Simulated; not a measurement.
## Single-point calculation, with input and output: Ga8Sb8H8C3O (part 2 of 2)

Continued. System: Ga8Sb8H8C3O (slab, 28 atoms in the cell). Method: DFT PBE+D3(BJ), scalar-relativistic, plane waves, PAW, no spin polarisation; cutoff 420 eV, 3×3×1 k-mesh, Gaussian smearing of 0.1 eV. The structure derives from an entry of the Crystallography Open Database. It belongs to a series of runs on one base structure; here: the whole at its places in the relaxed adsorbed structure.

Output, continued
```
  k-point 1: bands = ["-29.1798", "-29.1775", "-29.1738", "-29.1724", "-29.1715", "-29.1584", "-29.1552", "-29.1490", "-29.1453", "-29.1443", "-29.1418", "-29.1393", "-29.1373", "-29.1354", "-29.1213", "-29.1048", "-29.1003", "-29.0896", "-29.0745", "-29.0717", "-28.4671", "-28.4662", "-28.4441", "-28.4425", "-28.4405", "-28.4383", "-28.4318", "-28.4305", "-28.4260", "-28.4036", "-28.4011", "-28.4004", "-28.3979", "-28.3949", "-28.3917", "-28.3838", "-28.3817", "-28.3373", "-28.3344", "-28.3259", "-23.3322", "-16.6450", "-15.6066", "-15.5839", "-15.5737", "-15.5714", "-15.5620", "-15.5374", "-15.5290", "-15.5273", "-15.5215", "-15.5205", "-15.5124", "-15.4757", "-15.4634", "-15.4585", "-15.4445", "-15.0769", "-15.0714", "-15.0439", "-15.0312", "-15.0269", "-14.8685", "-14.8630", "-14.8510", "-14.8457", "-14.8387", "-14.8341", "-14.8281", "-14.8208", "-14.8164", "-14.8145", "-14.7957", "-14.7950", "-14.7827", "-14.7801", "-14.7761", "-14.7730", "-14.7632", "-14.7601", "-14.7414", "-14.7405", "-14.4023", "-11.9737", "-10.9543", "-10.3113", "-10.1465", "-9.8884", "-9.8048", "-9.7680", "-9.2450", "-8.8228", "-8.7853", "-8.6923", "-8.3223", "-6.8925", "-6.7497", "-6.6288", "-6.5615", "-6.3640", "-6.1451", "-5.8852", "-5.8331", "-5.7868", "-5.5048", "-5.0770", "-4.9007", "-4.3028", "-3.3672", "-3.3020", "-3.0609", "-2.8511", "-2.6373", "-2.4821", "-2.3710", "-2.3347", "-2.1572", "-2.1066", "-1.4845", "-1.3941", "-1.1800", "-0.9632", "-0.6945", "-0.6757", "-0.5540", "-0.2793", "0.5192", "0.7569", "1.1412", "1.3129", "1.5633", "1.8275", "1.9834", "2.1066", "2.2721", "2.2990", "2.5375", "2.6897", "2.9407", "3.1461", "3.3156", "3.3742", "3.4384", "3.5567", "3.7362", "3.8244", "3.8773", "3.8975", "3.9714", "4.0964", "4.2043", "4.3254", "4.3958"]
  k-point 2: bands = ["-29.1798", "-29.1776", "-29.1740", "-29.1722", "-29.1715", "-29.1584", "-29.1552", "-29.1491", "-29.1453", "-29.1443", "-29.1418", "-29.1394", "-29.1375", "-29.1351", "-29.1214", "-29.1048", "-29.1003", "-29.0896", "-29.0745", "-29.0717", "-28.4671", "-28.4662", "-28.4439", "-28.4420", "-28.4407", "-28.4388", "-28.4318", "-28.4305", "-28.4260", "-28.4036", "-28.4010", "-28.4005", "-28.3980", "-28.3948", "-28.3919", "-28.3838", "-28.3816", "-28.3373", "-28.3344", "-28.3259", "-23.3322", "-16.6450", "-15.6074", "-15.5819", "-15.5735", "-15.5713", "-15.5644", "-15.5357", "-15.5291", "-15.5269", "-15.5228", "-15.5206", "-15.5125", "-15.4728", "-15.4653", "-15.4585", "-15.4451", "-15.0769", "-15.0713", "-15.0439", "-15.0312", "-15.0269", "-14.8699", "-14.8599", "-14.8521", "-14.8482", "-14.8372", "-14.8342", "-14.8254", "-14.8204", "-14.8186", "-14.8151", "-14.7977", "-14.7929", "-14.7827", "-14.7810", "-14.7741", "-14.7725", "-14.7644", "-14.7607", "-14.7417", "-14.7400", "-14.4028", "-11.9718", "-10.9567", "-10.3317", "-10.1278", "-9.8775", "-9.8251", "-9.7476", "-9.2487", "-8.8149", "-8.7876", "-8.7111", "-8.3095", "-6.8898", "-6.7825", "-6.5672", "-6.5172", "-6.3747", "-6.2410", "-5.9001", "-5.8053", "-5.7784", "-5.5347", "-5.0818", "-4.8568", "-4.3235", "-3.3643", "-3.2709", "-3.0946", "-2.8182", "-2.6291", "-2.5099", "-2.3649", "-2.2934", "-2.1920", "-2.1103", "-1.4873", "-1.4113", "-1.1797", "-0.9064", "-0.7683", "-0.6302", "-0.5458", "-0.3373", "0.5018", "0.8715", "1.0965", "1.3471", "1.4696", "1.8885", "1.9508", "2.0523", "2.2900", "2.3588", "2.5643", "2.6859", "2.9407", "3.1518", "3.2781", "3.3695", "3.4094", "3.5362", "3.7682", "3.8441", "3.8935", "3.9069", "3.9653", "4.1137", "4.1911", "4.3195", "4.4127"]
  k-point 4: bands = ["-29.1799", "-29.1775", "-29.1739", "-29.1719", "-29.1717", "-29.1584", "-29.1553", "-29.1490", "-29.1453", "-29.1442", "-29.1418", "-29.1395", "-29.1371", "-29.1353", "-29.1215", "-29.1048", "-29.1003", "-29.0896", "-29.0745", "-29.0717", "-28.4672", "-28.4662", "-28.4440", "-28.4421", "-28.4407", "-28.4387", "-28.4318", "-28.4305", "-28.4260", "-28.4036", "-28.4010", "-28.4005", "-28.3980", "-28.3949", "-28.3918", "-28.3838", "-28.3816", "-28.3373", "-28.3344", "-28.3259", "-23.3322", "-16.6450", "-15.6072", "-15.5827", "-15.5731", "-15.5715", "-15.5637", "-15.5365", "-15.5288", "-15.5273", "-15.5224", "-15.5206", "-15.5124", "-15.4726", "-15.4657", "-15.4583", "-15.4450", "-15.0768", "-15.0715", "-15.0439", "-15.0312", "-15.0268", "-14.8684", "-14.8632", "-14.8503", "-14.8471", "-14.8378", "-14.8343", "-14.8278", "-14.8199", "-14.8173", "-14.8147", "-14.7973", "-14.7933", "-14.7823", "-14.7805", "-14.7756", "-14.7732", "-14.7633", "-14.7602", "-14.7415", "-14.7404", "-14.4028", "-11.9720", "-10.9614", "-10.3463", "-10.0737", "-9.8883", "-9.8108", "-9.7886", "-9.2467", "-8.8169", "-8.7838", "-8.7097", "-8.3116", "-6.8891", "-6.8122", "-6.5870", "-6.5094", "-6.4193", "-6.0731", "-5.9245", "-5.8343", "-5.7975", "-5.5319", "-5.0742", "-4.8873", "-4.3037", "-3.3805", "-3.2860", "-3.0882", "-2.8121", "-2.5990", "-2.5136", "-2.3923", "-2.2855", "-2.2060", "-2.1177", "-1.4823", "-1.3780", "-1.1811", "-0.9030", "-0.7778", "-0.6176", "-0.5515", "-0.3385", "0.5004", "0.8755", "1.0859", "1.3283", "1.4579", "1.8804", "1.9331", "2.1580", "2.2396", "2.3441", "2.6077", "2.6822", "2.8867", "3.2180", "3.2738", "3.3238", "3.4620", "3.5627", "3.7213", "3.7844", "3.8429", "3.9149", "4.0065", "4.0581", "4.1955", "4.3434", "4.3992"]
```

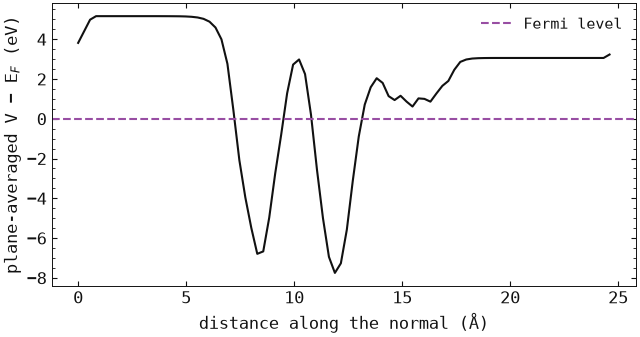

Plane average of the electrostatic potential energy of an electron across the cell, from the Fermi level. The vacuum level lies 3.06 eV above the Fermi level on the upper side and 5.16 eV on the lower.

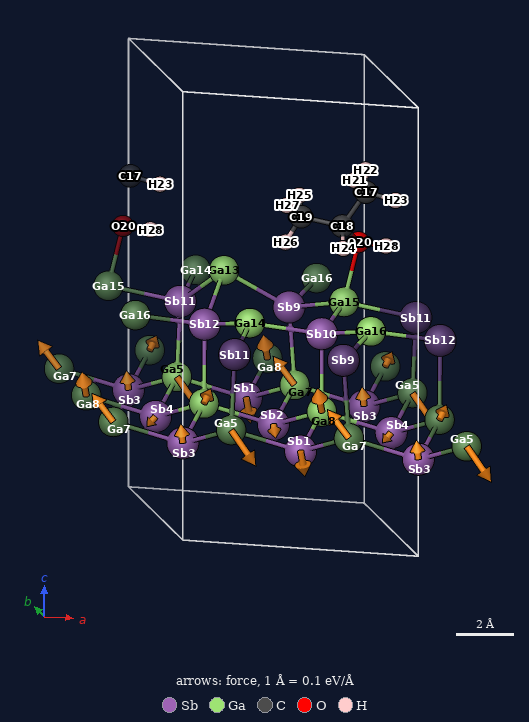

Forces on the atoms as orange arrows (ball-and-stick view of the cell of the calculation, with the vacuum cut short, seen slightly off an axis; neighbours outside the cell are drawn fainter; atoms are numbered from 1 in the order of the input); the smallest are left out. The largest act on Ga5 (0.16 eV/Å); Ga7 (0.13 eV/Å); Ga8 (0.11 eV/Å); Sb1 (0.11 eV/Å), among others. The geometry is not a stationary point of this energy.

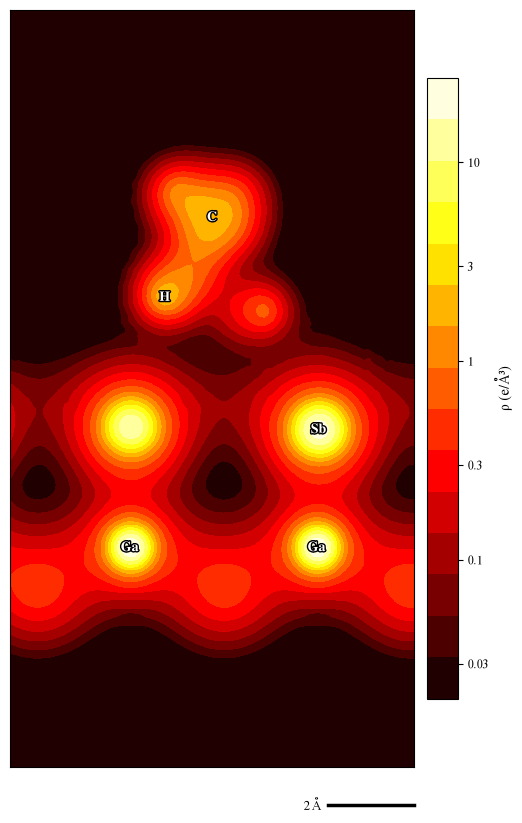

Valence electron density on the (11̄0) plane of the calculation cell, a cut from vacuum to vacuum. The section cuts through Ga, Sb, C and H sites. The density dies away to nearly zero in the vacuum. The plotted fields are those of the smooth pseudo-waves, so they aren't physical inside the PAW spheres.

This output came from the following input.

Input
```yaml
crystal:
  lattice:
    - [8.6680824697, 0.0, 0.0]
    - [-4.3340412349, 7.5067796209, 0.0]
    - [0.0, 0.0, 24.8763123123]
  atoms:
    - { symbol: Sb, position: [0.5, 0.0, 0.3215910743] }
    - { symbol: Sb, position: [0.5, 0.5, 0.3215910743] }
    - { symbol: Sb, position: [0.0, 0.0, 0.3215910743] }
    - { symbol: Sb, position: [0.0, 0.5, 0.3215910743] }
    - { symbol: Ga, position: [0.1666666667, 0.8333333333, 0.3571543222] }
    - { symbol: Ga, position: [0.1666666667, 0.3333333333, 0.3571543222] }
    - { symbol: Ga, position: [0.6666666667, 0.8333333333, 0.3571543222] }
    - { symbol: Ga, position: [0.6666666667, 0.3333333333, 0.3571543222] }
    - { symbol: Sb, position: [0.6399947129, 0.8197396044, 0.470313123] }
    - { symbol: Sb, position: [0.6666487395, 0.3344011099, 0.4697234867] }
    - { symbol: Sb, position: [0.1803600168, 0.8286192374, 0.4671831133] }
    - { symbol: Sb, position: [0.1755747569, 0.3606420416, 0.4699180019] }
    - { symbol: Ga, position: [0.3291848384, 0.6719286643, 0.5276324723] }
    - { symbol: Ga, position: [0.3231878314, 0.1670999111, 0.4900857132] }
    - { symbol: Ga, position: [0.8407147325, 0.6792340652, 0.4932719096] }
    - { symbol: Ga, position: [0.8351792892, 0.1595172662, 0.4906499944] }
    - { symbol: C, position: [-0.0998605897, 0.5340184204, 0.6649888082] }
    - { symbol: C, position: [-0.2031990212, 0.5214666089, 0.6143185709] }
    - { symbol: C, position: [-0.3798215322, 0.5122071767, 0.6245039163] }
    - { symbol: O, position: [-0.0973561306, 0.6801527833, 0.5812589603] }
    - { symbol: H, position: [-0.1760974534, 0.4139757544, 0.6895897699] }
    - { symbol: H, position: [-0.0746511219, 0.6507527855, 0.6889817393] }
    - { symbol: H, position: [0.028469731, 0.5439713523, 0.6551087451] }
    - { symbol: H, position: [-0.2255483621, 0.4046726754, 0.5904041518] }
    - { symbol: H, position: [-0.3604821286, 0.630166413, 0.6466698661] }
    - { symbol: H, position: [-0.4479029122, 0.5046825362, 0.5864940348] }
    - { symbol: H, position: [-0.4670626226, 0.3926465337, 0.6480310865] }
    - { symbol: H, position: [0.0231933748, 0.6974679686, 0.5773795981] }
basis:
  ecutwfc: 420
kpoints:
  mp_grid: { grid: [3, 3, 1] }
hamiltonian:
  xc: pbe
  dispersion: d3bj
scf:
  occupations: { method: gaussian, width: 0.1 }
output:
  forces: true
  eigenvalues: true
  write_density: true
  volumetric_format: npy
efield:
  axis: 3
  dipole_correction: true
  ramp_width: 0.04
```

Run as:
```bash
dft run input.yaml --threads 4 --pin off --max-ram 10240MiB --backend cpu --events-out ev --progress --plain --runs-dir out
```

Results in brief

| quantity | value |
| --- | --- |
| outcome | converged |
| electrons treated | 250 |
| free energy | −83590.7466 eV |
| work function, top face | 3.06 eV |
| work function, bottom face | 5.16 eV |
| Fermi energy | −0.357 eV |
| gap on the k-point mesh | none (metallic) |
| work function (upper face) | 3.06 eV |
| largest force (length of the vector) | 0.157 eV/Å |
| hardware | 4 threads of Intel Xeon (Granite Rapids), 32 GiB of memory available, shared host |
| wall time | 23 s (CPU time 87 s) |
| peak memory | 4.5 GiB |
